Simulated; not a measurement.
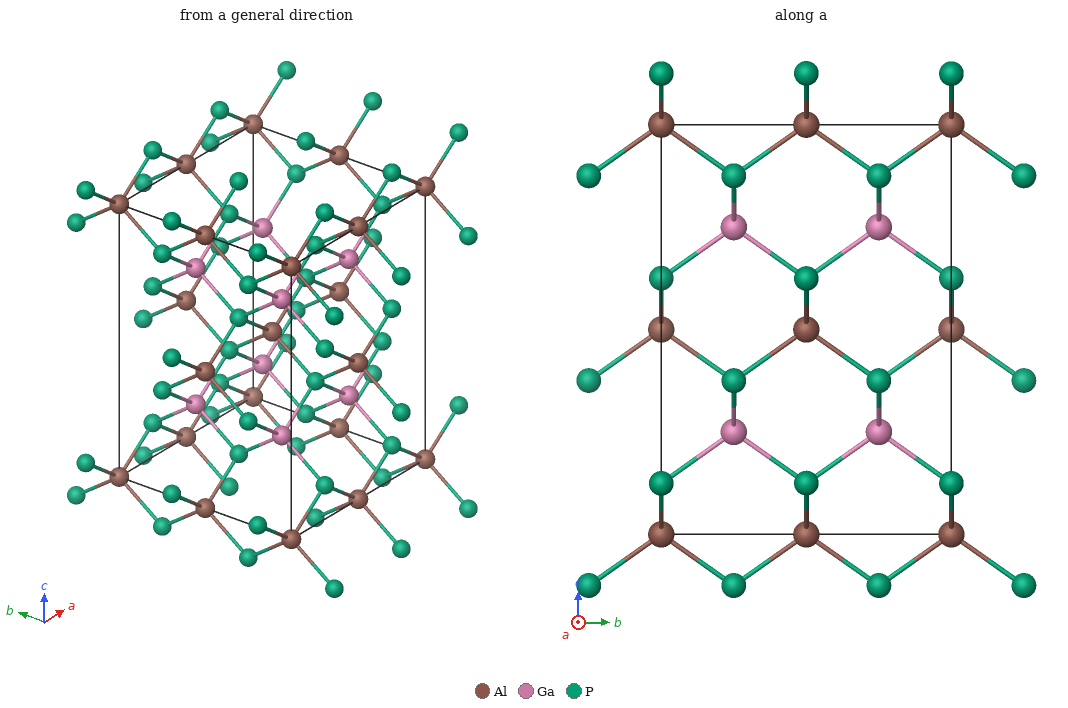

Ball-and-stick drawing of the structure, looking from a general direction and along the a axis. Atoms at the boundary of the conventional unit cell (the box) are drawn once for each face, edge or corner they touch. Some neighbours outside the box are added.

Bonds shown: Al–P up to 2.96 Å, Ga–P up to 2.98 Å (cut-off distances).

The composition is Al₃Ga₄P₈.

Question: What surrounds each Ga atom?

Answer: Each Ga has four P in a tetrahedral arrangement.

Question: Describe the environment of the Al atoms.

Answer: Four P in a tetrahedral arrangement.

Question: Does the bonding give isolated units, chains, sheets or a framework?

Answer: The bonds build a three-dimensional framework.

The structure was taken from a structure listed in the Materials Project, repeated into a supercell with a point defect put in. The atoms were relaxed in a fixed cell with the program, DFT PBE, scalar-relativistic, plane waves, PAW.

Timing: the PBE relaxation behind this (15 atoms in its input) took 31 s (wall time) on 4 threads of Intel Xeon at 2.6 GHz (Ice Lake), with a peak memory of 1.1 GiB. The host was shared, and the program was a development build.
